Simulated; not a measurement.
```
Sn Se
1.0
     0.00000   -6.35272    0.00000
    -4.01339    0.00000    0.00000
     0.00000    0.00000   -6.52330
Sn Se
2 4
Cartesian
  -2.0067 -3.1764 0.0000
  0.0000 0.0000 0.0000
  0.0000 -4.2352 -4.9494
  -2.0067 -1.0588 -4.9494
  -2.0067 -5.2939 -1.5739
  0.0000 -2.1176 -1.5739
```

Space group C2/m; changed on purpose from its base cell (strain +0.0450 x Voigt [1, -1, 0, 0, 0, 0], atoms carried along).

The calculation used DFT r2SCAN, scalar-relativistic, plane waves, PAW.

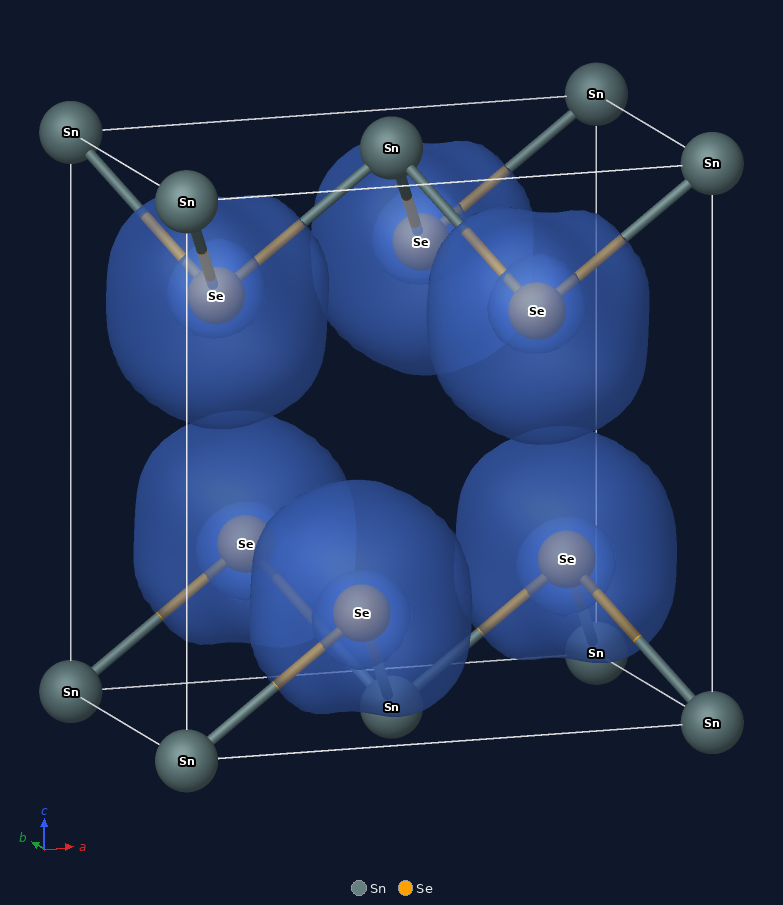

SnSe2. Isosurface of the ELF at 0.65 (blue), seen slightly off an axis. Core shells and regions of very low density are left out. Sticks mark near contacts.

> Identify the bonds, lone pairs and shells in this picture.

At this value the surface marks out four regions on Se in which the atom's valence shell and bonds are merged, counted in one cell of 6 atoms. Any copies at cell faces, edges or corners count once.

Values along some short contacts:
Sn–Se (2.64 Å): the ELF is about 0.65 at the midpoint. Sn–Se (2.76 Å): the ELF is about 0.60 at the midpoint.

Cost: the r2SCAN single point behind this (3 atoms in its input) needed 57 s of wall time on one thread of Arm Neoverse V2, with a peak memory of 0.77 GiB. The command was `dft run input.yaml --threads 1 --pin off --max-ram 2560MiB --backend cpu --events-out ev --progress --plain --runs-dir out`. The host was shared, and the program was a development build.
